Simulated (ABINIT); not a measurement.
**Ge: geometry relaxation (part 3 of 4)**

Ge (1 atom in the cell); Kohn-Sham DFT of a periodic cell, LDA, JTH PAW LDA v2.0, no spin polarisation (ABINIT 10.8.3); cutoff 598.65 eV, 11×11×10 k-mesh, fermi-dirac of 0.05 eV. The structure derives from a Materials Project entry.

Geometry of the input (Å; fractional positions):
```
1.3971  -2.6005  0.0000
1.3971  2.6005  0.0000
0.0000  0.0000  2.6982
Ge 0.5000  0.5000  0.0000
```

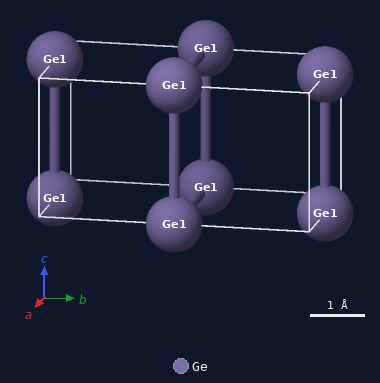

*The input geometry (ball-and-stick view of the cell 2 times as large as that of the calculation, set on its symmetry axes, seen slightly off an axis; atoms are numbered from 1 in the order of the input). An atom can appear more than once, as a periodic image.*

What the program printed, continued:
```
--- !ResultsGS
iteration_state: {dtset: 1, itime: 6, icycle: 1, }
comment   : Summary of ground state results
lattice_vectors:
- [  2.6080828,  -4.6886441,   0.0000000, ]
- [  2.6080828,   4.6886441,   0.0000000, ]
- [  0.0000000,   0.0000000,   5.0030820, ]
lattice_lengths: [   5.36521,    5.36521,    5.00308, ]
lattice_angles: [ 90.000,  90.000, 121.830, ] # degrees, (23, 13, 12)
lattice_volume:   1.2235910E+02
convergence: {deltae:  1.852E-11, res2:  7.574E-10, residm:  7.966E-06, diffor: null, }
etotal    :  -9.58146265E+01
entropy   :   0.00000000E+00
fermie    :   3.43536472E-01
cartesian_stress_tensor: # hartree/bohr^3
- [  1.44848582E-06,   0.00000000E+00,   0.00000000E+00, ]
- [  0.00000000E+00,   2.37452845E-05,   0.00000000E+00, ]
- [  0.00000000E+00,   0.00000000E+00,   7.62988617E-06, ]
pressure_GPa:  -3.2190E-01
xred      :
- [  5.0000E-01,   5.0000E-01,   0.0000E+00, Ge]
cartesian_forces: # hartree/bohr
- [ -0.00000000E+00,  -0.00000000E+00,  -0.00000000E+00, ]
force_length_stats: {min:   0.00000000E+00, max:   0.00000000E+00, mean:   0.00000000E+00, }
...

 Integrated electronic density in atomic spheres:
 ------------------------------------------------
 Atom  Sphere_radius  Integrated_density
    1        2.30477         12.27720421

---OUTPUT-----------------------------------------------------------------------

 Cartesian coordinates (xcart) [bohr]
  2.60808283716981E+00 -1.83817177815531E-16  0.00000000000000E+00
 Reduced coordinates (xred)
  5.00000000000000E-01  5.00000000000000E-01  0.00000000000000E+00
 Cartesian forces (fcart) [Ha/bohr]; max,rms= 0.00000E+00 0.00000E+00 (free atoms)
 -0.00000000000000E+00 -0.00000000000000E+00 -0.00000000000000E+00
 Gradient of E wrt nuclear positions in reduced coordinates (gred)
 -0.00000000000000E+00  0.00000000000000E+00  0.00000000000000E+00
 Scale of Primitive Cell (acell) [bohr]
  5.36521012055735E+00  5.36521012055735E+00  5.00308196589739E+00
 Real space primitive translations (rprimd) [bohr]
  2.60808283716981E+00 -4.68864410594271E+00  0.00000000000000E+00
  2.60808283716981E+00  4.68864410594271E+00  0.00000000000000E+00
  0.00000000000000E+00  0.00000000000000E+00  5.00308196589739E+00
 Unitary Cell Volume (ucvol) [Bohr^3]=  1.22359097075405E+02
 Angles (23,13,12)= [degrees]
  9.00000000000000E+01  9.00000000000000E+01  1.21829542243976E+02
 Lengths [Bohr]
  5.36521012055735E+00  5.36521012055735E+00  5.00308196589739E+00
 Stress tensor in cartesian coordinates (strten) [Ha/bohr^3]
  1.44848582408694E-06  0.00000000000000E+00  0.00000000000000E+00
  0.00000000000000E+00  2.37452844545974E-05  0.00000000000000E+00
  0.00000000000000E+00  0.00000000000000E+00  7.62988616772112E-06
 Total energy (etotal) [Ha]= -9.58146265397677E+01

 Difference of energy with previous step (new-old):
           Absolute (Ha)=-3.25585E-05
           Relative     =-3.39808E-07

--- Iteration: ( 7/60) Internal Cycle: (1/1)
--------------------------------------------------------------------------------

---SELF-CONSISTENT-FIELD CONVERGENCE--------------------------------------------

--- !BeginCycle
iteration_state: {dtset: 1, itime: 7, icycle: 1, }
solver: {iscf: 17, nstep: 100, nline: 4, wfoptalg: 10, }
tolerances: {tolvrs: 1.00E-09, }
...

     iter   Etot(hartree)      deltaE(h)  residm     nres2
 ETOT  1  -95.814777725221    -9.581E+01 2.146E+03 7.737E-02
 ETOT  2  -95.814655028929     1.227E-04 1.062E+00 8.134E-03
 ETOT  3  -95.814637371630     1.766E-05 3.565E-02 2.725E-04
 ETOT  4  -95.814636455950     9.157E-07 2.288E-02 1.595E-05
 ETOT  5  -95.814636516584    -6.063E-08 3.621E-02 6.569E-06
 ETOT  6  -95.814636512814     3.770E-09 4.307E-04 1.751E-06
 ETOT  7  -95.814636509735     3.078E-09 7.238E-05 3.500E-08
 ETOT  8  -95.814636509996    -2.609E-10 1.911E-05 3.123E-09
 ETOT  9  -95.814636509997    -4.405E-13 1.565E-06 6.944E-10

 At SCF step    9       nres2   =  6.94E-10 < tolvrs=  1.00E-09 =>converged.

 Cartesian components of stress tensor (hartree/bohr^3)
  sigma(1 1)= -1.90930660E-06  sigma(3 2)=  0.00000000E+00
  sigma(2 2)=  1.23339166E-05  sigma(3 1)=  0.00000000E+00
  sigma(3 3)=  6.95280761E-06  sigma(2 1)=  0.00000000E+00

--- !ResultsGS
iteration_state: {dtset: 1, itime: 7, icycle: 1, }
comment   : Summary of ground state results
lattice_vectors:
- [  2.6125129,  -4.6650850,   0.0000000, ]
- [  2.6125129,   4.6650850,   0.0000000, ]
- [  0.0000000,   0.0000000,   5.0079917, ]
lattice_lengths: [   5.34680,    5.34680,    5.00799, ]
lattice_angles: [ 90.000,  90.000, 121.501, ] # degrees, (23, 13, 12)
lattice_volume:   1.2207075E+02
convergence: {deltae: -4.405E-13, res2:  6.944E-10, residm:  1.565E-06, diffor: null, }
etotal    :  -9.58146365E+01
entropy   :   0.00000000E+00
fermie    :   3.45296039E-01
cartesian_stress_tensor: # hartree/bohr^3
- [ -1.90930660E-06,   0.00000000E+00,   0.00000000E+00, ]
- [  0.00000000E+00,   1.23339166E-05,   0.00000000E+00, ]
- [  0.00000000E+00,   0.00000000E+00,   6.95280761E-06, ]
pressure_GPa:  -1.7042E-01
xred      :
- [  5.0000E-01,   5.0000E-01,   0.0000E+00, Ge]
cartesian_forces: # hartree/bohr
- [ -0.00000000E+00,  -0.00000000E+00,  -0.00000000E+00, ]
force_length_stats: {min:   0.00000000E+00, max:   0.00000000E+00, mean:   0.00000000E+00, }
...

 Integrated electronic density in atomic spheres:
 ------------------------------------------------
 Atom  Sphere_radius  Integrated_density
    1        2.30477         12.28282566

---OUTPUT-----------------------------------------------------------------------

 Cartesian coordinates (xcart) [bohr]
  2.61251294727704E+00 -6.29214180835688E-16  0.00000000000000E+00
 Reduced coordinates (xred)
  5.00000000000000E-01  5.00000000000000E-01  0.00000000000000E+00
 Cartesian forces (fcart) [Ha/bohr]; max,rms= 0.00000E+00 0.00000E+00 (free atoms)
 -0.00000000000000E+00 -0.00000000000000E+00 -0.00000000000000E+00
 Gradient of E wrt nuclear positions in reduced coordinates (gred)
 -0.00000000000000E+00  0.00000000000000E+00  0.00000000000000E+00
 Scale of Primitive Cell (acell) [bohr]
  5.34679735392447E+00  5.34679735392447E+00  5.00799167973223E+00
 Real space primitive translations (rprimd) [bohr]
  2.61251294727704E+00 -4.66508499860866E+00  0.00000000000000E+00
  2.61251294727704E+00  4.66508499860866E+00  0.00000000000000E+00
  0.00000000000000E+00  0.00000000000000E+00  5.00799167973223E+00
 Unitary Cell Volume (ucvol) [Bohr^3]=  1.22070748301367E+02
 Angles (23,13,12)= [degrees]
  9.00000000000000E+01  9.00000000000000E+01  1.21501125358415E+02
 Lengths [Bohr]
  5.34679735392447E+00  5.34679735392447E+00  5.00799167973223E+00
 Stress tensor in cartesian coordinates (strten) [Ha/bohr^3]
 -1.90930659607971E-06  0.00000000000000E+00  0.00000000000000E+00
  0.00000000000000E+00  1.23339166388306E-05  0.00000000000000E+00
  0.00000000000000E+00  0.00000000000000E+00  6.95280761207548E-06
 Total energy (etotal) [Ha]= -9.58146365099968E+01

 Difference of energy with previous step (new-old):
           Absolute (Ha)=-9.97023E-06
           Relative     =-1.04057E-07

--- Iteration: ( 8/60) Internal Cycle: (1/1)
--------------------------------------------------------------------------------

---SELF-CONSISTENT-FIELD CONVERGENCE--------------------------------------------

--- !BeginCycle
iteration_state: {dtset: 1, itime: 8, icycle: 1, }
solver: {iscf: 17, nstep: 100, nline: 4, wfoptalg: 10, }
tolerances: {tolvrs: 1.00E-09, }
...

     iter   Etot(hartree)      deltaE(h)  residm     nres2
 ETOT  1  -95.814830207075    -9.581E+01 3.160E+03 1.042E-01
 ETOT  2  -95.814666979096     1.632E-04 4.016E+00 1.100E-02
 ETOT  3  -95.814643120114     2.386E-05 1.702E+01 3.928E-04
 ETOT  4  -95.814641764078     1.356E-06 2.369E+00 2.168E-05
 ETOT  5  -95.814641855985    -9.191E-08 2.428E-01 9.370E-06
 ETOT  6  -95.814641851650     4.335E-09 1.970E-02 3.050E-06
 ETOT  7  -95.814641846137     5.513E-09 9.366E-02 5.340E-08
 ETOT  8  -95.814641846605    -4.681E-10 4.101E-03 3.141E-09
 ETOT  9  -95.814641846610    -4.619E-12 4.266E-05 1.449E-09
 ETOT 10  -95.814641846606     4.007E-12 1.505E-05 9.050E-11

 At SCF step   10       nres2   =  9.05E-11 < tolvrs=  1.00E-09 =>converged.

 Cartesian components of stress tensor (hartree/bohr^3)
  sigma(1 1)= -8.94109858E-06  sigma(3 2)=  0.00000000E+00
  sigma(2 2)=  3.28975163E-07  sigma(3 1)=  0.00000000E+00
  sigma(3 3)=  4.91561667E-06  sigma(2 1)=  0.00000000E+00

--- !ResultsGS
iteration_state: {dtset: 1, itime: 8, icycle: 1, }
comment   : Summary of ground state results
lattice_vectors:
- [  2.6179933,  -4.6379782,   0.0000000, ]
- [  2.6179933,   4.6379782,   0.0000000, ]
- [  0.0000000,   0.0000000,   5.0126796, ]
lattice_lengths: [   5.32585,    5.32585,    5.01268, ]
lattice_angles: [ 90.000,  90.000, 121.113, ] # degrees, (23, 13, 12)
lattice_volume:   1.2172987E+02
convergence: {deltae:  4.007E-12, res2:  9.050E-11, residm:  1.505E-05, diffor: null, }
etotal    :  -9.58146418E+01
entropy   :   0.00000000E+00
fermie    :   3.47473607E-01
cartesian_stress_tensor: # hartree/bohr^3
- [ -8.94109858E-06,   0.00000000E+00,   0.00000000E+00, ]
- [  0.00000000E+00,   3.28975163E-07,   0.00000000E+00, ]
- [  0.00000000E+00,   0.00000000E+00,   4.91561667E-06, ]
pressure_GPa:   3.6252E-02
xred      :
- [  5.0000E-01,   5.0000E-01,   0.0000E+00, Ge]
cartesian_forces: # hartree/bohr
- [ -0.00000000E+00,  -0.00000000E+00,  -0.00000000E+00, ]
force_length_stats: {min:   0.00000000E+00, max:   0.00000000E+00, mean:   0.00000000E+00, }
...

 Integrated electronic density in atomic spheres:
 ------------------------------------------------
 Atom  Sphere_radius  Integrated_density
    1        2.30477         12.28635998

---OUTPUT-----------------------------------------------------------------------

 Cartesian coordinates (xcart) [bohr]
  2.61799328881606E+00 -6.30718912842535E-16  0.00000000000000E+00
 Reduced coordinates (xred)
  5.00000000000000E-01  5.00000000000000E-01  0.00000000000000E+00
 Cartesian forces (fcart) [Ha/bohr]; max,rms= 0.00000E+00 0.00000E+00 (free atoms)
 -0.00000000000000E+00 -0.00000000000000E+00 -0.00000000000000E+00
 Gradient of E wrt nuclear positions in reduced coordinates (gred)
 -0.00000000000000E+00  0.00000000000000E+00  0.00000000000000E+00
 Scale of Primitive Cell (acell) [bohr]
  5.32585488360951E+00  5.32585488360950E+00  5.01267958062474E+00
 Real space primitive translations (rprimd) [bohr]
  2.61799328881606E+00 -4.63797815658734E+00  0.00000000000000E+00
  2.61799328881606E+00  4.63797815658734E+00  0.00000000000000E+00
  0.00000000000000E+00  0.00000000000000E+00  5.01267958062474E+00
 Unitary Cell Volume (ucvol) [Bohr^3]=  1.21729872774576E+02
 Angles (23,13,12)= [degrees]
  9.00000000000000E+01  9.00000000000000E+01  1.21113268118886E+02
 Lengths [Bohr]
  5.32585488360950E+00  5.32585488360950E+00  5.01267958062474E+00
 Stress tensor in cartesian coordinates (strten) [Ha/bohr^3]
 -8.94109858479153E-06  0.00000000000000E+00  0.00000000000000E+00
  0.00000000000000E+00  3.28975162919992E-07  0.00000000000000E+00
  0.00000000000000E+00  0.00000000000000E+00  4.91561667166976E-06
 Total energy (etotal) [Ha]= -9.58146418466059E+01

 Difference of energy with previous step (new-old):
           Absolute (Ha)=-5.33661E-06
           Relative     =-5.56972E-08

--- Iteration: ( 9/60) Internal Cycle: (1/1)
--------------------------------------------------------------------------------

---SELF-CONSISTENT-FIELD CONVERGENCE--------------------------------------------

--- !BeginCycle
iteration_state: {dtset: 1, itime: 9, icycle: 1, }
solver: {iscf: 17, nstep: 100, nline: 4, wfoptalg: 10, }
tolerances: {tolvrs: 1.00E-09, }
...

     iter   Etot(hartree)      deltaE(h)  residm     nres2
 ETOT  1  -95.814675438006    -9.581E+01 8.505E+02 1.921E-02
 ETOT  2  -95.814646630372     2.881E-05 6.699E-02 2.114E-03
 ETOT  3  -95.814642561500     4.069E-06 4.700E-03 7.367E-06
 ETOT  4  -95.814642667999    -1.065E-07 2.412E-04 4.219E-06
 ETOT  5  -95.814642664915     3.083E-09 1.132E-05 1.596E-07
 ETOT  6  -95.814642664957    -4.195E-11 6.883E-06 2.058E-08
 ETOT  7  -95.814642664955     1.620E-12 5.837E-06 4.807E-10

 At SCF step    7       nres2   =  4.81E-10 < tolvrs=  1.00E-09 =>converged.

 Cartesian components of stress tensor (hartree/bohr^3)
  sigma(1 1)= -8.84441792E-06  sigma(3 2)=  0.00000000E+00
  sigma(2 2)= -3.00744298E-06  sigma(3 1)=  0.00000000E+00
  sigma(3 3)=  5.77409740E-06  sigma(2 1)=  0.00000000E+00

--- !ResultsGS
iteration_state: {dtset: 1, itime: 9, icycle: 1, }
comment   : Summary of ground state results
lattice_vectors:
- [  2.6217233,  -4.6270209,   0.0000000, ]
- [  2.6217233,   4.6270209,   0.0000000, ]
- [  0.0000000,   0.0000000,   5.0153156, ]
lattice_lengths: [   5.31815,    5.31815,    5.01532, ]
lattice_angles: [ 90.000,  90.000, 120.927, ] # degrees, (23, 13, 12)
lattice_volume:   1.2167926E+02
convergence: {deltae:  1.620E-12, res2:  4.807E-10, residm:  5.837E-06, diffor: null, }
etotal    :  -9.58146427E+01
entropy   :   0.00000000E+00
fermie    :   3.47996827E-01
cartesian_stress_tensor: # hartree/bohr^3
- [ -8.84441792E-06,   0.00000000E+00,   0.00000000E+00, ]
- [  0.00000000E+00,  -3.00744298E-06,   0.00000000E+00, ]
- [  0.00000000E+00,   0.00000000E+00,   5.77409740E-06, ]
pressure_GPa:   5.9605E-02
xred      :
- [  5.0000E-01,   5.0000E-01,   0.0000E+00, Ge]
cartesian_forces: # hartree/bohr
- [ -0.00000000E+00,  -0.00000000E+00,  -0.00000000E+00, ]
force_length_stats: {min:   0.00000000E+00, max:   0.00000000E+00, mean:   0.00000000E+00, }
...

 Integrated electronic density in atomic spheres:
 ------------------------------------------------
 Atom  Sphere_radius  Integrated_density
    1        2.30477         12.28868089

---OUTPUT-----------------------------------------------------------------------

 Cartesian coordinates (xcart) [bohr]
  2.62172329925230E+00 -1.87237953152212E-16  0.00000000000000E+00
 Reduced coordinates (xred)
  5.00000000000000E-01  5.00000000000000E-01  0.00000000000000E+00
 Cartesian forces (fcart) [Ha/bohr]; max,rms= 0.00000E+00 0.00000E+00 (free atoms)
 -0.00000000000000E+00 -0.00000000000000E+00 -0.00000000000000E+00
 Gradient of E wrt nuclear positions in reduced coordinates (gred)
 -0.00000000000000E+00  0.00000000000000E+00  0.00000000000000E+00
 Scale of Primitive Cell (acell) [bohr]
  5.31815338516702E+00  5.31815338516702E+00  5.01531557363248E+00
 Real space primitive translations (rprimd) [bohr]
  2.62172329925230E+00 -4.62702089581633E+00  0.00000000000000E+00
  2.62172329925230E+00  4.62702089581633E+00  0.00000000000000E+00
  0.00000000000000E+00  0.00000000000000E+00  5.01531557363248E+00
 Unitary Cell Volume (ucvol) [Bohr^3]=  1.21679264242904E+02
 Angles (23,13,12)= [degrees]
  9.00000000000000E+01  9.00000000000000E+01  1.20927219765658E+02
 Lengths [Bohr]
  5.31815338516701E+00  5.31815338516701E+00  5.01531557363248E+00
 Stress tensor in cartesian coordinates (strten) [Ha/bohr^3]
 -8.84441791590071E-06  0.00000000000000E+00  0.00000000000000E+00
  0.00000000000000E+00 -3.00744297614813E-06  0.00000000000000E+00
  0.00000000000000E+00  0.00000000000000E+00  5.77409740394955E-06
 Total energy (etotal) [Ha]= -9.58146426649555E+01

 Difference of energy with previous step (new-old):
           Absolute (Ha)=-8.18350E-07
           Relative     =-8.54097E-09

--- Iteration: (10/60) Internal Cycle: (1/1)
--------------------------------------------------------------------------------

---SELF-CONSISTENT-FIELD CONVERGENCE--------------------------------------------

--- !BeginCycle
iteration_state: {dtset: 1, itime: 10, icycle: 1, }
solver: {iscf: 17, nstep: 100, nline: 4, wfoptalg: 10, }
tolerances: {tolvrs: 1.00E-09, }
...
```

Cost: the LDA cell relaxation behind this took 6.3 min (wall time) on one thread of Arm Neoverse V2. The command was `abinit run.abi > log 2>&1`. The host was shared with other jobs.
